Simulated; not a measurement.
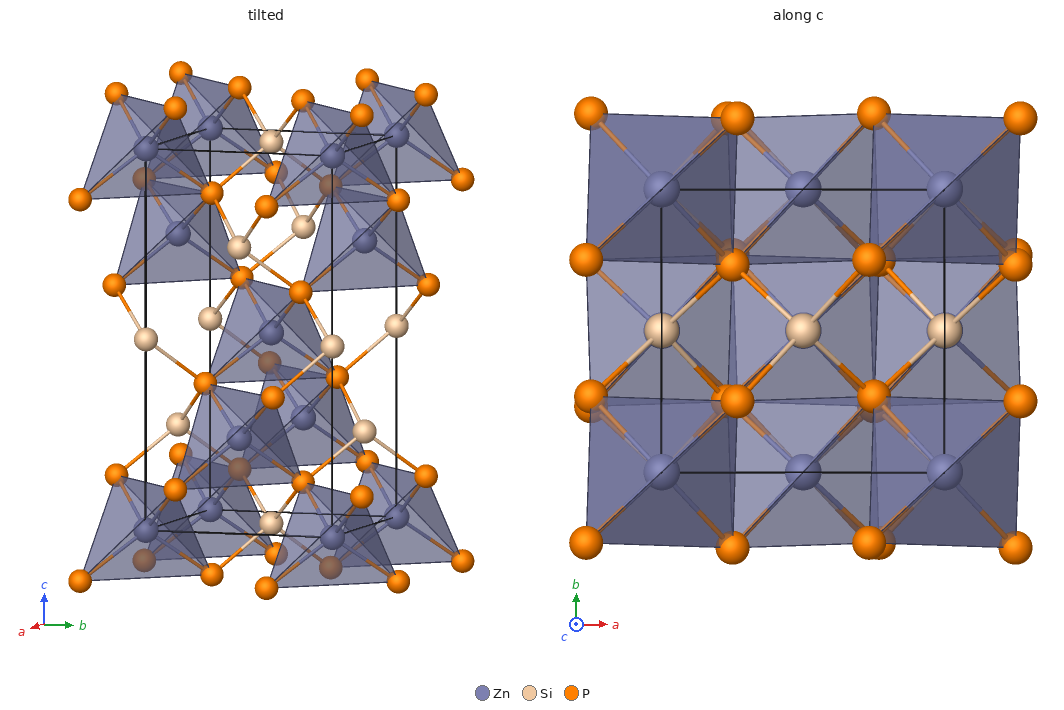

A polyhedral rendering, viewed slightly off an axis and along the c axis. The conventional unit cell is outlined; an atom on or near a face, edge or corner is repeated at each equivalent position. A few atoms beyond the faces are included.

Edges and angles: a = 5.37 Å, b = 5.37 Å, c = 10.46 Å, α = 90.00°, β = 90.00°, γ = 90.00°.

Bonding distances used: P–Si up to 2.53 Å, P–Zn up to 2.98 Å (cut-off distances).

The composition is ZnSiP₂.

Which Bravais lattice does it have?

Body-centred tetragonal.

Which space group does it belong to?

I-42d (No. 122), with Zn on 4a, Si on 4b and P on 8d.

What does the coordination shell of P look like?

Two Zn and two Si in a tetrahedral arrangement (about 2.4 Å to Zn, 2.3 Å to Si).

What is Zn bonded to?

Each Zn has four P in a tetrahedral arrangement at about 2.4 Å.

Which coordination polyhedra are shown, and how do they join?

The polyhedra are ZnP4 tetrahedra; they share corners.

Provenance: a structure listed in the Materials Project. Earlier steps of the study may have refined or changed the cell and positions. A calculation with the program used it as input.

Run time: a run of the PBE single point behind this (8 atoms in its input) took 5 s (wall time) on 2 threads of Intel Xeon Platinum 8488C (Sapphire Rapids), with a peak memory of 0.51 GiB. The host was shared with other jobs. The program was a development build.
